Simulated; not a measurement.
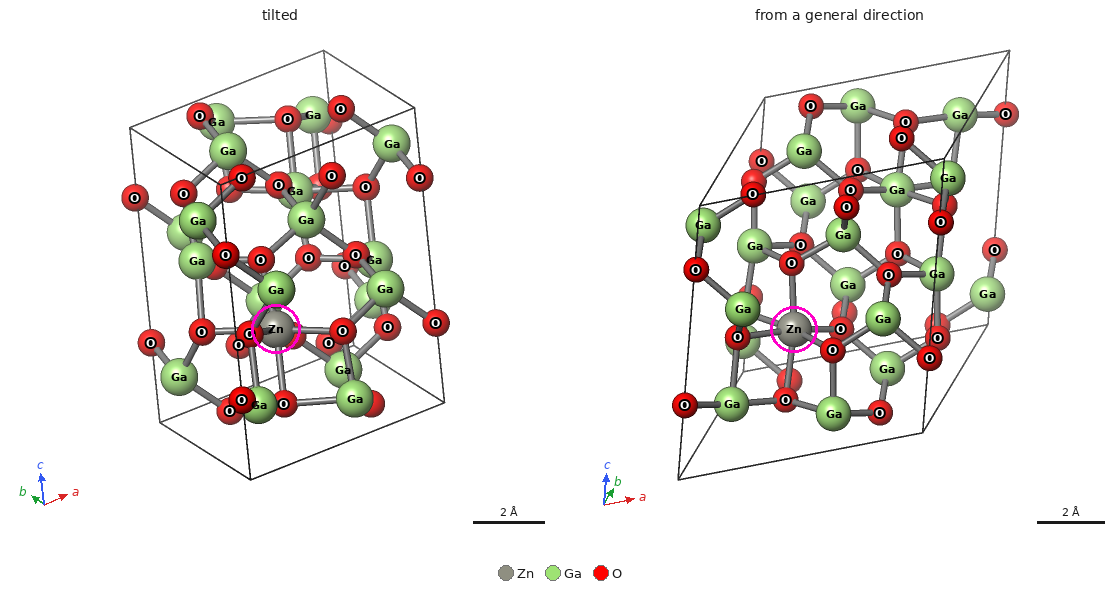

Shown here is a ball-and-stick view of the crystal, taken slightly off an axis and from a general direction. The edges of the supercell are marked. The host is Ga2O3, in a cell of 40 sites, and the cell is neutral. A ring marks the defect's site.

### Identify the point defect.

Zinc on a gallium site (a substitutional impurity). It is bonded to six O in a distorted octahedral arrangement at about 2.0 to 2.1 Å.

Theory: DFT PBEsol, scalar-relativistic, plane waves, PAW. Numerical settings: a basis cut at 420 eV, k-point mesh 2×2×2, Gaussian smearing of 0.02 eV, collinear spins.

### Does the defective cell carry a moment?

Yes, a net moment of 1.0 μB per cell in this solution, though bands are partly filled on the k-mesh, so it needn't be a moment of the defect.

The atoms were relaxed in the host's cell with the program, DFT PBEsol, scalar-relativistic, plane waves, PAW.

The PBEsol relaxation behind this (40 atoms in its input) took 3.6 min (wall time) on 8 threads of Arm Neoverse V1, with a peak memory of 3.6 GiB. The machine was shared, so the time is rough. The program was a development build.
